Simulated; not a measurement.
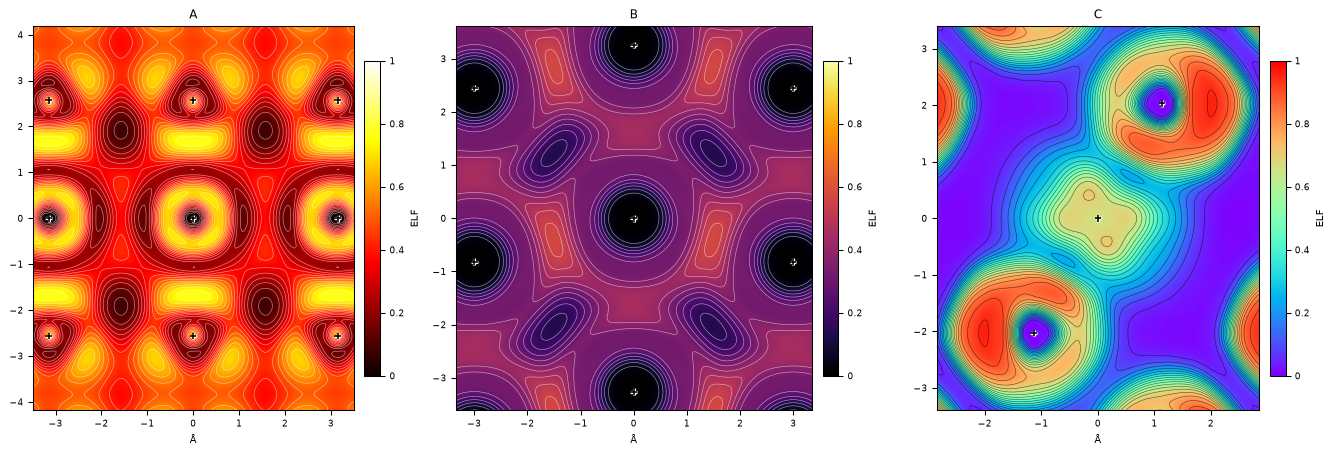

The electron localisation function of 3 systems, each on a plane through atoms (crosses mark nuclei in the plane).

These are results of Kohn-Sham DFT of a periodic cell, r2SCAN, built-in PAW, not measurements.

System 1: Sn, the (010) plane of the conventional cell. Space group I4₁/amd; a cell that goes back to a database of computed crystals (as listed there, or changed since), not necessarily the ambient phase; computed pressure about −3 GPa in this cell.

```
CELL_PARAMETERS angstrom
5.99561 0.00000 0.00000
0.00000 5.99561 0.00000
0.00000 0.00000 3.26134
ATOMIC_POSITIONS crystal
Sn 0.00000 0.00000 0.00000
Sn 0.50000 0.50000 0.50000
Sn 0.00000 0.50000 0.25000
Sn 0.50000 0.00000 0.75000
```

System 2: Si2W, the (100) plane of the conventional cell. Space group I4/mmm; computed pressure about 15 GPa in this cell.

```yaml
crystal:
  lattice:
    - [3.14819, 0.00000, 0.00000]
    - [0.00000, 3.14819, 0.00000]
    - [0.00000, 0.00000, 7.67006]
  atoms:
    - { symbol: W, position: [0.00000, 0.00000, 0.00000] }
    - { symbol: W, position: [0.50000, 0.50000, 0.50000] }
    - { symbol: Si, position: [0.00000, 0.00000, 0.66530] }
    - { symbol: Si, position: [0.50000, 0.50000, 0.16530] }
    - { symbol: Si, position: [0.00000, 0.00000, 0.33470] }
    - { symbol: Si, position: [0.50000, 0.50000, 0.83470] }
```

System 3: PtS2, the (110) plane of the conventional cell. Space group P-3m1; not relaxed (largest force 1.5 eV/Å); computed pressure about 13 GPa in this cell.

```xyz
3
Lattice="3.5194 0.0000 0.0000 -1.7597 3.0479 0.0000 0.0000 0.0000 5.0050" Properties=species:S:1:pos:R:3 pbc="T T T"
Pt    0.0000    0.0000    0.0000
S     1.7597    1.0160    3.8689
S     0.0000    2.0319    1.1361
```

**Match each panel to its system.**

Panel A is system 2, Si2W: the plane holds W and Si. Si–W (2.57 Å): the ELF peaks at about 0.80 in the valence shell of Si, 0.9 Å from its nucleus, and is about 0.40 at the midpoint. Panel B is system 1, Sn: the plane holds Sn. Sn–Sn (3.11 Å): the ELF reaches about 0.55 near the midpoint. Panel C is system 3, PtS2: the plane holds Pt and S. Pt–S (2.33 Å): the ELF peaks at about 0.90 in the valence shell of S, 0.8 Å from its nucleus, and is about 0.50 at the midpoint.

Cost: 3 timed runs behind this (r2SCAN single point; inputs of 2 to 3 atoms) took 4.6 to 10 s of wall time each, on 1 to 2 threads of Intel Xeon at 2.3 GHz or Intel Xeon at 2.7 GHz. Launch command of the longest: `dft run input.yaml --threads 1 --pin off --max-ram 3584MiB --backend cpu --events-out ev --progress --plain --runs-dir out`. The hosts were shared, and the program was a development build.
